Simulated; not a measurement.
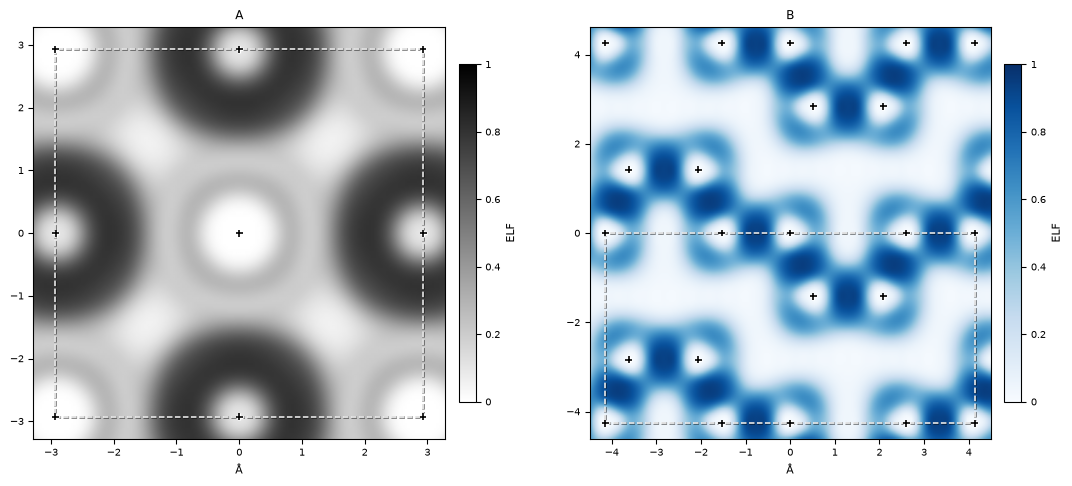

The ELF of 2 systems, each on a plane through atoms (crosses mark nuclei in the plane).

Level of theory: DFT r2SCAN, scalar-relativistic, plane waves, PAW.

System 1: InSe, the (010) plane of the conventional cell. Space group Fm-3m; started from the FeSi (B20)_198 prototype, which need not be the ambient phase.

System 2: C, the (110) plane of the conventional cell. Space group P6₃/mmc; changed on purpose from its base cell (strain -0.0200 x Voigt [1, 1, 0, 0, 0, 0], atoms carried along); computed pressure about 20 GPa in this cell.

```
C
1.0
     2.45964    0.00000    0.00000
    -1.22982    2.13011    0.00000
     0.00000    0.00000    8.28032
C
8
Direct
  0.00000 0.00000 0.09293
  0.00000 0.00000 0.59293
  0.00000 0.00000 0.40707
  0.00000 0.00000 0.90707
  0.33333 0.66667 0.15550
  0.66667 0.33333 0.65550
  0.33333 0.66667 0.34450
  0.66667 0.33333 0.84450
```

**Which map belongs to which system?**

Panel A is system 1, InSe: the plane holds In and Se. In–Se (2.93 Å): the ELF is about 0.40 at the midpoint and 0.20 at its lowest between the atoms. Panel B is system 2, C: the plane holds C. C–C (1.51 Å): the ELF peaks at about 0.95 between the atoms (localised, covalent bonding).

Wall time of the runs with 8 atoms in the input: r2SCAN single point, 3.6 s on 2 threads; r2SCAN cell relaxation, 6 min on one thread. They ran on Arm Neoverse V2. Each time covers all that its run computed. The hosts were shared with other jobs. The program was a development build.
